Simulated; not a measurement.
**Two runs on MoTe₂**

System: MoTe₂ (P6₃/mmc, 6 atoms in the cell).
Method of run A: DFT PBEsol, scalar-relativistic, plane waves, PAW, no spin polarisation.

The structure derives from an entry of the Crystallography Open Database. Text and figures count atoms from 1; the logs count them from 0 in places.

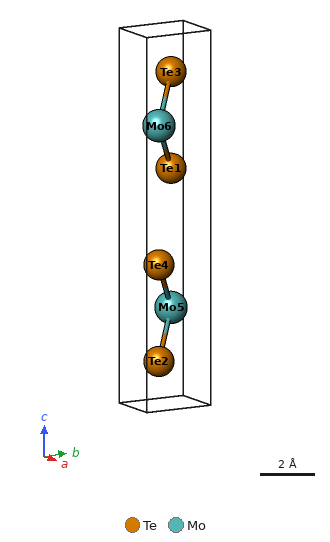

The input geometry (ball-and-stick view of the cell of the calculation, seen slightly off an axis; atoms are numbered from 1 in the order of the input).

**Input, run A**
```yaml
crystal:
  lattice:
    - [3.4939942427, 0.0, 0.0]
    - [-1.7469971213, 3.0258877748, 0.0]
    - [0.0, 0.0, 14.0085389608]
  atoms:
    - { symbol: Te, position: [0.3333333333, 0.6666666667, 0.6211281373] }
    - { symbol: Te, position: [0.6666666667, 0.3333333333, 0.1211281373] }
    - { symbol: Te, position: [0.3333333333, 0.6666666667, 0.8788718627] }
    - { symbol: Te, position: [0.6666666667, 0.3333333333, 0.3788718627] }
    - { symbol: Mo, position: [0.3333333333, 0.6666666667, 0.25] }
    - { symbol: Mo, position: [0.6666666667, 0.3333333333, 0.75] }
basis:
  ecutwfc: 420
kpoints:
  mp_grid: { grid: [12, 12, 2] }
hamiltonian:
  xc: pbesol
scf:
  occupations: { method: gaussian, width: 0.05 }
output:
  forces: true
  stress: true
  eigenvalues: true
  write_density: true
  write_potential: true
  elf: true
  volumetric_format: npy
```

Command:
```bash
dft run input.yaml --threads 2 --pin off --max-ram 5120MiB --backend cpu --events-out ev --progress --plain --runs-dir out
```

Hardware: 2 threads of Intel Xeon @ 2.50GHz (Skylake/Cascade Lake), 189 GiB of memory available, shared host.

**Output, shortened to warnings, some set-up lines, iterations and results (run A)**
```
Basis set: ecut = 420 eV, 2849 PW (Γ), exchange–correlation on 48×48×192 points (8 copies of the dense FFT grid, shifted against one another)
Symmetry: 24 space group operations
k-points: 38 of 288
Initial density: superposition of atomic densities (neutral atoms: chi_scale 0, normalization atom), corrected by the library's trained network
[...]
SCF iter   1: F=—  HF=-37402.714930 eV  |F-HF|=—  |Δ(HF+E_count)|=         —  Δρ=5.54e-3  dr2=3.57e-2  ethr=1.77e-3  ⟨swp⟩=7.8  Hψ=8380  notcnv=0  defer=1
SCF iter   2: F=—  HF=-37402.715688 eV  |F-HF|=—  |Δ(HF+E_count)|=   7.58e-4  Δρ=2.89e-3  dr2=1.12e-2  ethr=3.88e-5  ⟨swp⟩=2.0  Hψ=3360  notcnv=0  defer=66
SCF iter   3: F=—  HF=-37402.716169 eV  |F-HF|=—  |Δ(HF+E_count)|=   4.81e-4  Δρ=1.72e-3  dr2=2.06e-3  ethr=1.22e-5  ⟨swp⟩=2.0  Hψ=2264  notcnv=0  defer=66
SCF iter   4: F=—  HF=-37402.716920 eV  |F-HF|=—  |Δ(HF+E_count)|=   7.51e-4  Δρ=7.62e-4  dr2=4.17e-4  ethr=2.24e-6  ⟨swp⟩=1.6  Hψ=2132  notcnv=0  defer=66
SCF iter   5: F=—  HF=-37402.717119 eV  |F-HF|=—  |Δ(HF+E_count)|=   1.99e-4  Δρ=1.69e-4  dr2=4.31e-5  ethr=4.53e-7  ⟨swp⟩=2.1  Hψ=2709  notcnv=0  defer=66
SCF iter   6: F=—  HF=-37402.717165 eV  |F-HF|=—  |Δ(HF+E_count)|=   4.64e-5  Δρ=2.70e-5  dr2=1.12e-6  ethr=4.69e-8  ⟨swp⟩=2.0  Hψ=2650  notcnv=0  defer=66
SCF iter   7: F=—  HF=-37402.717166 eV  |F-HF|=—  |Δ(HF+E_count)|=   7.01e-7  Δρ=7.87e-6  dr2=1.52e-7  ethr=1.22e-9  ⟨swp⟩=2.1  Hψ=2842  notcnv=0  defer=66
SCF iter   8: F=-37402.717166 eV  HF=-37402.717166 eV  |F-HF|=2.91e-11  |Δ(HF+E_count)|=   3.10e-8  Δρ=1.16e-6  dr2=2.41e-9  ethr=1.09e-10  ⟨swp⟩=13.8  Hψ=13728  notcnv=0
SCF 1 converged in 8 iterations: F = -37402.717166 eV  dr2 = 2.41e-9
SCF converged after 8 iterations
Free energy (F): -37402.717166 eV
Harris-Foulkes:  -37402.717166 eV  (|F-HF|=2.91e-11)
Internal energy: -37402.717166 eV  (E = F + TS)
E sigma→0 (E₀):  -37402.717166 eV
Fermi energy:    12.862354 eV
--- Per-component energies (eV) ---
  E_band       = -1136.773784
  E_kinetic    = 1611.965698
  E_local      = -7381.870049  (includes V_loc(G=0)·N_el)
  E_nonlocal   = -939.183434
  E_hartree    = 4131.912711
  E_xc         = -861.024201
  E_vxc        = -877.309417  (∫ρ·V_xc dr)
  E_paw        = -24628.685888  (= ΣΔE_a)
  E_vpaw       = -1814.203184  (= ΣTr[D̂ρ^β])
  E_aug_tail   = -0.000628  (compensation charges beyond the density's cutoff)
  E_ewald      = -9337.749235
  E_core_change = 1.917859  (= ΣΔE_core)
  E_smearing   = -0.000000  (= −TS)
  E_closure    = 0.000000  (closes the sum)
  Σ components = -37402.717166   (vs F -37402.717166, Δ=0.00e0)
--- Forces (eV/Å), atoms counted from 1 ---
  atom   1  Te    -0.00000000    -0.00000000    -0.00039940
  atom   2  Te     0.00000000     0.00000000    -0.00039940
  atom   3  Te    -0.00000000    -0.00000000     0.00039940
  atom   4  Te     0.00000000     0.00000000     0.00039940
  atom   5  Mo    -0.00000000    -0.00000000     0.00000000
  atom   6  Mo    -0.00000000     0.00000000    -0.00000000
  max |Σ_I F_I| component: 1.39e-17 eV/Å
--- Stress (GPa, compression-positive) ---
        0.002888       0.000000      -0.000000
        0.000000       0.002888       0.000000
       -0.000000       0.000000       0.004692
  P = ⅓ Tr σ = 0.0035 GPa (0.035 kbar)
```

The input of run B differs as follows (lines with − go, lines with + come):
```diff
-  xc: pbesol
+  xc: r2scan
+  eigensolver: { kind: davidson }
+  convergence: { dr2_threshold: 1.0e-09 }
-  write_density: true
-  write_potential: true
-  elf: true
-  volumetric_format: npy
```

How does run B compare with run A?

The total energies belong to different methods, so their difference says nothing on which is more stable or more accurate. The gap on the mesh goes from 0.77 to 0.91 eV. The pressure goes from 0.00 to 3.44 GPa. The functional changes from PBEsol to r2SCAN. The SCF takes 9 iterations against 8. On the same kind of shared host run B took about 1.8 times as long.

**Output, shortened to warnings, some set-up lines, iterations and results (run B)**
```
Warning: basis.ecutwfc = 420 eV is below the records' recommended 500 eV, and the density's cutoff is lower with it unless basis.ecutrho_ratio is high enough to keep the records' density cutoff: compare with a run at a higher cutoff
Warning: output.stress: scf.convergence.dr2_threshold = 1e-9 eV is looser than the 6e-10 eV advised for a printed stress (1e-10 eV for each atom of the cell: 6). What an SCF threshold leaves in a stress goes as its square root, and in the free energy as the threshold itself, and one threshold admits the most on a small cell: of the crystals measured, under no hybrid functional and no lock of the …
Basis set: ecut = 420 eV, 2849 PW (Γ), exchange–correlation on 96×96×384 points (64 copies of the dense FFT grid, shifted against one another)
Symmetry: 24 space group operations
k-points: 38 of 288
Initial density: superposition of atomic densities (neutral atoms: chi_scale 0, normalization atom), corrected by the library's trained network
[...]
SCF iter   1: F=—  HF=-37916.104378 eV  |F-HF|=—  |Δ(HF+E_count)|=         —  Δρ=8.40e-3  dr2=1.82e-1  dr2_τ=4.15e-2  ethr=1.77e-3  ⟨swp⟩=7.1  Hψ=8496  notcnv=0
SCF iter   2: F=—  HF=-37916.170963 eV  |F-HF|=—  |Δ(HF+E_count)|=   6.66e-2  Δρ=4.28e-3  dr2=3.28e-2  dr2_τ=9.55e-3  ethr=1.98e-4  ⟨swp⟩=4.2  Hψ=5262  notcnv=0  defer=10
SCF iter   3: F=—  HF=-37916.172760 eV  |F-HF|=—  |Δ(HF+E_count)|=   1.80e-3  Δρ=2.59e-3  dr2=3.68e-3  dr2_τ=2.28e-4  ethr=3.57e-5  ⟨swp⟩=3.4  Hψ=4111  notcnv=0
SCF iter   4: F=—  HF=-37916.178185 eV  |F-HF|=—  |Δ(HF+E_count)|=   5.43e-3  Δρ=2.19e-4  dr2=1.22e-4  dr2_τ=2.16e-5  ethr=1.02e-7  ⟨swp⟩=4.0  Hψ=9133  notcnv=0
SCF iter   5: F=—  HF=-37916.178216 eV  |F-HF|=—  |Δ(HF+E_count)|=   3.08e-5  Δρ=6.21e-5  dr2=5.51e-6  dr2_τ=2.44e-7  ethr=6.35e-8  ⟨swp⟩=4.1  Hψ=4492  notcnv=0
SCF iter   6: F=—  HF=-37916.178221 eV  |F-HF|=—  |Δ(HF+E_count)|=   5.24e-6  Δρ=2.76e-5  dr2=2.09e-6  dr2_τ=1.09e-7  ethr=2.85e-9  ⟨swp⟩=4.4  Hψ=6114  notcnv=0
SCF iter   7: F=—  HF=-37916.178221 eV  |F-HF|=—  |Δ(HF+E_count)|=   3.04e-7  Δρ=9.85e-6  dr2=1.55e-7  dr2_τ=1.06e-8  ethr=1.08e-9  ⟨swp⟩=4.2  Hψ=5359  notcnv=0
SCF iter   8: F=—  HF=-37916.178221 eV  |F-HF|=—  |Δ(HF+E_count)|=   8.28e-9  Δρ=2.81e-6  dr2=1.41e-8  dr2_τ=4.93e-10  ethr=8.06e-11  ⟨swp⟩=3.7  Hψ=5219  notcnv=0
SCF iter   9: F=-37916.178221 eV  HF=-37916.178221 eV  |F-HF|=4.44e-10  |Δ(HF+E_count)|=   8.72e-9  Δρ=5.30e-7  dr2=3.51e-10  dr2_τ=1.42e-11  ethr=7.29e-12  ⟨swp⟩=4.9  …
SCF 1 converged in 9 iterations: F = -37916.178221 eV  dr2 = 3.51e-10
  Residual-converged pass: ⟨swp⟩=3.8  Hψ=4695  notcnv=0  max |occ|·‖R‖ = 6.5e-7 eV (tolerance 6.7e-7 eV)  dr2=3.63e-10  dr2_τ=1.42e-11  dr2_onsite=2.81e-11  max |Δocc| = 5.5e-43
SCF converged after 9 iterations
Free energy (F): -37916.178221 eV
Harris-Foulkes:  -37916.178221 eV  (|F-HF|=4.44e-10)
Internal energy: -37916.178221 eV  (E = F + TS)
E sigma→0 (E₀):  -37916.178221 eV
Fermi energy:    12.986420 eV
--- Per-component energies (eV) ---
  E_band       = -1202.337607
  E_kinetic    = 1608.466071
  E_local      = -7364.716032  (includes V_loc(G=0)·N_el)
  E_nonlocal   = -953.276422
  E_hartree    = 4132.958691
  E_xc         = -820.128415
  E_vxc        = -962.106749  (∫ρ·V_xc dr)
  E_paw        = -25182.429275  (= ΣΔE_a)
  E_vpaw       = -1857.654892  (= ΣTr[D̂ρ^β])
  E_aug_tail   = -0.000619  (compensation charges beyond the density's cutoff)
  E_vtau       = 61.033365  (kinetic-family band-sum trace: ∫τ·v_τ [+ j·A + Jᵃ·Aᵃ] dr)
  E_ewald      = -9337.749235
  E_core_change = 0.697015  (= ΣΔE_core)
  E_smearing   = -0.000000  (= −TS)
  E_closure    = -0.000000  (closes the sum)
  Σ components = -37916.178221   (vs F -37916.178221, Δ=0.00e0)
--- Forces (eV/Å), atoms counted from 1 ---
  atom   1  Te    -0.00000000    -0.00000000    -0.01673659
  atom   2  Te     0.00000000     0.00000000    -0.01673659
  atom   3  Te    -0.00000000    -0.00000000     0.01673659
  atom   4  Te     0.00000000     0.00000000     0.01673659
  atom   5  Mo    -0.00000000    -0.00000000    -0.00000000
  atom   6  Mo     0.00000000     0.00000000     0.00000000
  max |Σ_I F_I| component: 1.85e-17 eV/Å
--- Stress (GPa, compression-positive) ---
        3.911083       0.000000      -0.000000
        0.000000       3.911083       0.000000
       -0.000000       0.000000       2.508972
  P = ⅓ Tr σ = 3.4437 GPa (34.437 kbar)
```

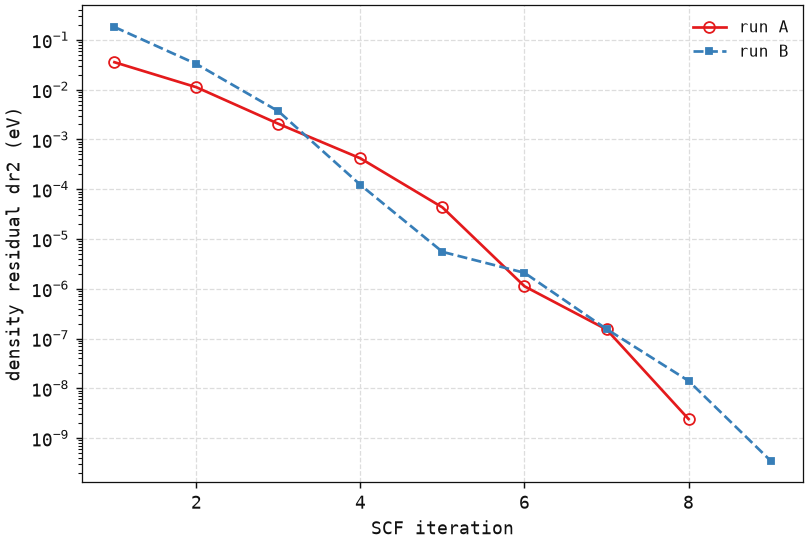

Convergence of the two runs: density residual dr2 against the SCF iteration. Run A takes 8 iterations in all, and run B takes 9.

**The two runs side by side**

```csv
quantity,run A,run B
outcome,converged,converged
free energy per atom (eV),−6233.7862,−6319.3630
gap on the mesh (eV),0.77,0.91
pressure (GPa),0.00,3.44
largest force (eV/Å),0.000,0.017
SCF iterations,8,9
irreducible k-points,38,38
plane waves at Γ,2849,2849
wall time (shared host),29 s,52 s
```

For run B: These settings are looser than, or depart from, a standard set-up, so the numbers are not reference values for this system. Warnings: the cutoff is below the recommended one; the SCF threshold is looser than advised for the printed stress.
